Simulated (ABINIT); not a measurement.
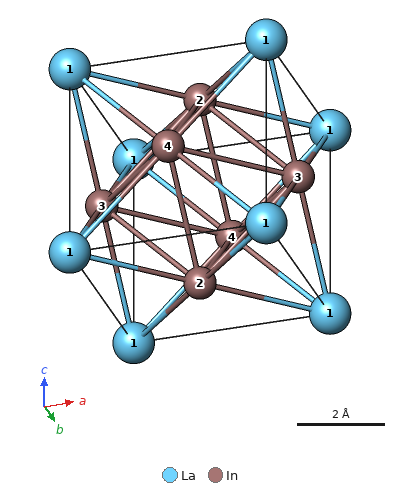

Fig. 1: The structure (ball-and-stick view of the cell of the calculation, seen at an oblique angle; atoms are numbered from 1 in the order of the input). Near neighbours in the crystal (not all of them lie inside the picture): La has 12 In at 3.38 Å; In has 8 In at 3.38 Å and 4 La at 3.38 Å.

**Positron calculation, with input and output: LaIn₃ (part 1 of 2)**

The run: positron calculation of LaIn₃ (Pm-3m, 4 atoms in the cell). Method and program: Kohn-Sham DFT of a periodic cell, PBE, JTH PAW PBE v2.0, no spin polarisation (ABINIT 10.8.3).

The structure derives from a Materials Project entry.

Output:
```
.Version 10.8.3 of ABINIT
 DATASET    1 : space group Pm -3 m (#221); Bravais cP (primitive cubic)
================================================================================
 Values of the parameters that define the memory need for DATASET  1.
     intxc =       0    ionmov =       0      iscf =      17    lmnmax =      32
     lnmax =       8     mgfft =      36  mpssoang =       4    mqgrid =    3001
     natom =       4  nloc_mem =       2    nspden =       1   nspinor =       1
    nsppol =       1      nsym =      48    n1xccc =       1    ntypat =       2
    occopt =       3   xclevel =       2
       mpw =        2268          nfft =       46656          nkpt =          10
 PAW method is used; the additional fine FFT grid is defined by:
   mgfftf=        48    nfftf =    110592
================================================================================
================================================================================

 DATASET    2 : space group Pm -3 m (#221); Bravais cP (primitive cubic)
================================================================================
 Values of the parameters that define the memory need for DATASET  2.
     intxc =       0    ionmov =       0      iscf =      17    lmnmax =      32
     lnmax =       8     mgfft =      36  mpssoang =       4    mqgrid =    3001
     natom =       4  nloc_mem =       2    nspden =       1   nspinor =       1
    nsppol =       1      nsym =      48    n1xccc =       1    ntypat =       2
    occopt =       2   xclevel =       2
       mpw =        1103          nfft =       46656          nkpt =           1
 PAW method is used; the additional fine FFT grid is defined by:
   mgfftf=        48    nfftf =    110592
================================================================================
================================================================================

--------------------------------------------------------------------------------
------------- Echo of variables that govern the present computation ------------
--------------------------------------------------------------------------------
 -outvars: echo values of preprocessed input variables --------
            acell      9.0216477484E+00  9.0216477484E+00  9.0216477484E+00 Bohr
              amu      1.38905500E+02  1.14820000E+02
             ecut      1.60000000E+01 Hartree
           getden1          0
           getden2          1
              ixc          11
      ixcpositron1          1
      ixcpositron2          3
           jdtset        1    2
           kptopt1          1
           kptopt2          0
         kptrlatt        4    0    0      0    4    0      0    0    4
          kptrlen1     3.60865910E+01
          kptrlen2     3.00000000E+01
            natom           4
            nband1         33
            nband2          1
           ndtset           2
            ngfft          36      36      36
          ngfftdg          48      48      48
             nkpt1         10
             nkpt2          1
            nline1          4
            nline2         10
           nnsclo1          0
           nnsclo2          2
            nstep          80
             nsym          48
           ntypat           2
           occopt1          3
           occopt2          2
        optforces1          2
        optforces2          0
        optstress1          1
        optstress2          0
        pawecutdg      3.20000000E+01 Hartree
         positron1          0
         positron2          1
           prtden1          1
           prtden2          0
        prtebands           0
           prteig           0
            prtwf           0
           shiftk1     0.00000000E+00  0.00000000E+00  0.00000000E+00
           shiftk2     5.00000000E-01  5.00000000E-01  5.00000000E-01
          spgroup         221
           toldfe1     0.00000000E+00 Hartree
           toldfe2     1.00000000E-07 Hartree
           tolvrs1     1.00000000E-10
           tolvrs2     0.00000000E+00
           tsmear1     7.34986000E-03 Hartree
           tsmear2     1.00000000E-02 Hartree
            typat      1  2  2  2
           useylm           1
           xangst      0.0000000000E+00  0.0000000000E+00  0.0000000000E+00
                       2.3870251950E+00  2.3870251950E+00  0.0000000000E+00
                       0.0000000000E+00  2.3870251950E+00  2.3870251950E+00
                       2.3870251950E+00  0.0000000000E+00  2.3870251950E+00
            xcart      0.0000000000E+00  0.0000000000E+00  0.0000000000E+00
                       4.5108238742E+00  4.5108238742E+00  0.0000000000E+00
                       0.0000000000E+00  4.5108238742E+00  4.5108238742E+00
                       4.5108238742E+00  0.0000000000E+00  4.5108238742E+00
             xred      0.0000000000E+00  0.0000000000E+00  0.0000000000E+00
                       5.0000000000E-01  5.0000000000E-01  0.0000000000E+00
                       0.0000000000E+00  5.0000000000E-01  5.0000000000E-01
                       5.0000000000E-01  0.0000000000E+00  5.0000000000E-01
            znucl       57.00000   49.00000

================================================================================

 chkinp: Checking input parameters for consistency, jdtset=   1.

 chkinp: Checking input parameters for consistency, jdtset=   2.

================================================================================
== DATASET  1 ==================================================================

--- !DatasetInfo
iteration_state: {dtset: 1, }
dimensions: {natom: 4, nkpt: 10, mband: 33, nsppol: 1, nspinor: 1, nspden: 1, mpw: 2268, }
cutoff_energies: {ecut:  16.0, pawecutdg:  32.0, }
electrons: {nelect:   5.00000000E+01, charge:   0.00000000E+00, occopt:   3.00000000E+00, tsmear:   7.34986000E-03, }
meta: {optdriver: 0, ionmov: 0, optcell: 0, iscf: 17, paral_kgb: 0, }
...

 Exchange-correlation functional for the present dataset will be:
  GGA: Perdew-Burke-Ernzerhof functional - ixc=11
  J.P.Perdew, K.Burke, M.Ernzerhof, PRL 77, 3865 (1996)

 Real(R)+Recip(G) space primitive vectors, cartesian coordinates (Bohr,Bohr^-1):
 R(1)=  9.0216477  0.0000000  0.0000000  G(1)=  0.1108445  0.0000000  0.0000000
 R(2)=  0.0000000  9.0216477  0.0000000  G(2)=  0.0000000  0.1108445  0.0000000
 R(3)=  0.0000000  0.0000000  9.0216477  G(3)=  0.0000000  0.0000000  0.1108445
 Unit cell volume ucvol=  7.3427307E+02 bohr^3
 Angles (23,13,12)=  9.00000000E+01  9.00000000E+01  9.00000000E+01 degrees

 Coarse grid specifications (used for wave-functions):

 getcut: wavevector=  0.0000  0.0000  0.0000  ngfft=  36  36  36
         ecut(hartree)=     16.000   => boxcut(ratio)=   2.21611

 getcut : COMMENT -
  Note that boxcut > 2.2 ; recall that boxcut=Gcut(box)/Gcut(sphere) = 2
  is sufficient for exact treatment of convolution.
  Such a large boxcut is a waste : you could raise ecut
  e.g. ecut=   19.644593 Hartrees makes boxcut=2

 Fine grid specifications (used for densities):

 getcut: wavevector=  0.0000  0.0000  0.0000  ngfft=  48  48  48
         ecut(hartree)=     32.000   => boxcut(ratio)=   2.08937

--- Pseudopotential description ------------------------------------------------
- pspini: atom type   1  psp file is ./La.GGA_PBE-JTH.xml
 Pseudopotential format is: paw10
 basis_size (lnmax)=  8 (lmn_size= 32), orbitals=   0   0   1   1   2   2   3   3
 Spheres core radius: rc_sph= 2.51647158
 Shapefunction is SIN type: shapef(r)=[sin(pi*r/rshp)/(pi*r/rshp)]**2
 Radius for shape functions =  1.95079210
 Compensation charge density is not taken into account in XC energy/potential

- pspini: atom type   2  psp file is ./In.GGA_PBE-JTH.xml
 Pseudopotential format is: paw10
 basis_size (lnmax)=  6 (lmn_size= 18), orbitals=   0   0   1   1   2   2
 Spheres core radius: rc_sph= 2.50644782
 Shapefunction is BESSEL type: shapef(r,l)=aa(1,l)*jl(q(1,l)*r)+aa(2,l)*jl(q(2,l)*r)
 Radius for shape functions =  1.40569481
 Compensation charge density is not taken into account in XC energy/potential

   7.02458143E+03                                ecore*ucvol(ha*bohr**3)
--------------------------------------------------------------------------------

================================================================================

--- !BeginCycle
iteration_state: {dtset: 1, }
solver: {iscf: 17, nstep: 80, nline: 4, wfoptalg: 10, }
tolerances: {tolvrs: 1.00E-10, }
...

     iter   Etot(hartree)      deltaE(h)  residm     nres2
 ETOT  1  -205.84926756758    -2.058E+02 3.420E-01 4.266E+00
 ETOT  2  -206.20028132525    -3.510E-01 1.914E-02 2.116E+00
 ETOT  3  -206.19370371313     6.578E-03 4.722E-03 5.598E-01
 ETOT  4  -206.19180107762     1.903E-03 1.902E-02 3.339E-02
 ETOT  5  -206.19174113142     5.995E-05 4.356E-03 1.547E-02
 ETOT  6  -206.19166007086     8.106E-05 3.517E-03 2.342E-03
 ETOT  7  -206.19164954278     1.053E-05 1.955E-03 1.143E-03
 ETOT  8  -206.19163777708     1.177E-05 5.760E-04 3.967E-05
 ETOT  9  -206.19163828977    -5.127E-07 5.486E-04 1.762E-05
 ETOT 10  -206.19163806022     2.296E-07 5.518E-04 1.202E-06
 ETOT 11  -206.19163806332    -3.103E-09 6.932E-04 1.296E-07
 ETOT 12  -206.19163807027    -6.950E-09 5.984E-04 2.842E-08
 ETOT 13  -206.19163807569    -5.424E-09 7.118E-04 1.054E-09
 ETOT 14  -206.19163808069    -4.999E-09 4.744E-04 1.693E-10
 ETOT 15  -206.19163808498    -4.285E-09 5.303E-04 1.230E-10
 ETOT 16  -206.19163808856    -3.580E-09 2.717E-04 1.340E-12

 At SCF step   16       nres2   =  1.34E-12 < tolvrs=  1.00E-10 =>converged.

 Cartesian components of stress tensor (hartree/bohr^3)
  sigma(1 1)= -1.90116825E-05  sigma(3 2)=  0.00000000E+00
  sigma(2 2)= -1.90116825E-05  sigma(3 1)=  0.00000000E+00
  sigma(3 3)= -1.90116825E-05  sigma(2 1)=  0.00000000E+00

--- !ResultsGS
iteration_state: {dtset: 1, }
comment   : Summary of ground state results
lattice_vectors:
- [  9.0216477,   0.0000000,   0.0000000, ]
- [  0.0000000,   9.0216477,   0.0000000, ]
- [  0.0000000,   0.0000000,   9.0216477, ]
lattice_lengths: [   9.02165,    9.02165,    9.02165, ]
lattice_angles: [ 90.000,  90.000,  90.000, ] # degrees, (23, 13, 12)
lattice_volume:   7.3427307E+02
convergence: {deltae: -3.580E-09, res2:  1.340E-12, residm:  2.717E-04, diffor: null, }
etotal    :  -2.06191638E+02
entropy   :   0.00000000E+00
fermie    :   2.08007565E-01
cartesian_stress_tensor: # hartree/bohr^3
- [ -1.90116825E-05,   0.00000000E+00,   0.00000000E+00, ]
- [  0.00000000E+00,  -1.90116825E-05,   0.00000000E+00, ]
- [  0.00000000E+00,   0.00000000E+00,  -1.90116825E-05, ]
pressure_GPa:   5.5934E-01
xred      :
- [  0.0000E+00,   0.0000E+00,   0.0000E+00, La]
- [  5.0000E-01,   5.0000E-01,   0.0000E+00, In]
- [  0.0000E+00,   5.0000E-01,   5.0000E-01, In]
- [  5.0000E-01,   0.0000E+00,   5.0000E-01, In]
cartesian_forces: # hartree/bohr
- [ -0.00000000E+00,  -0.00000000E+00,  -0.00000000E+00, ]
- [ -0.00000000E+00,  -0.00000000E+00,  -0.00000000E+00, ]
- [ -0.00000000E+00,  -0.00000000E+00,  -0.00000000E+00, ]
- [ -0.00000000E+00,  -0.00000000E+00,  -0.00000000E+00, ]
force_length_stats: {min:   0.00000000E+00, max:   0.00000000E+00, mean:   0.00000000E+00, }
...

 Integrated electronic density in atomic spheres:
 ------------------------------------------------
 Atom  Sphere_radius  Integrated_density
    1        2.51647          7.94888531
    2        2.50645         11.13972151
    3        2.50645         11.13972151
    4        2.50645         11.13972151

================================================================================

 ----iterations are completed or convergence reached----

 Mean square residual over all n,k,spin=   10.812E-07; max=  27.166E-05
 reduced coordinates (array xred) for    4 atoms
       0.000000000000      0.000000000000      0.000000000000
       0.500000000000      0.500000000000      0.000000000000
       0.000000000000      0.500000000000      0.500000000000
       0.500000000000      0.000000000000      0.500000000000
 rms dE/dt=  0.0000E+00; max dE/dt=  0.0000E+00; dE/dt below (all hartree)
    1       0.000000000000      0.000000000000      0.000000000000
    2       0.000000000000      0.000000000000      0.000000000000
    3       0.000000000000      0.000000000000      0.000000000000
    4       0.000000000000      0.000000000000      0.000000000000

 cartesian coordinates (angstrom) at end:
    1      0.00000000000000     0.00000000000000     0.00000000000000
    2      2.38702519500000     2.38702519500000     0.00000000000000
    3      0.00000000000000     2.38702519500000     2.38702519500000
    4      2.38702519500000     0.00000000000000     2.38702519500000

 cartesian forces (hartree/bohr) at end:
    1     -0.00000000000000    -0.00000000000000    -0.00000000000000
    2     -0.00000000000000    -0.00000000000000    -0.00000000000000
    3     -0.00000000000000    -0.00000000000000    -0.00000000000000
    4     -0.00000000000000    -0.00000000000000    -0.00000000000000
 frms,max,avg= 0.0000000E+00 0.0000000E+00   0.000E+00  0.000E+00  0.000E+00 h/b
```

Hardware: one thread of Arm Neoverse V1. Launch command: `abinit run.abi > log 2>&1`.
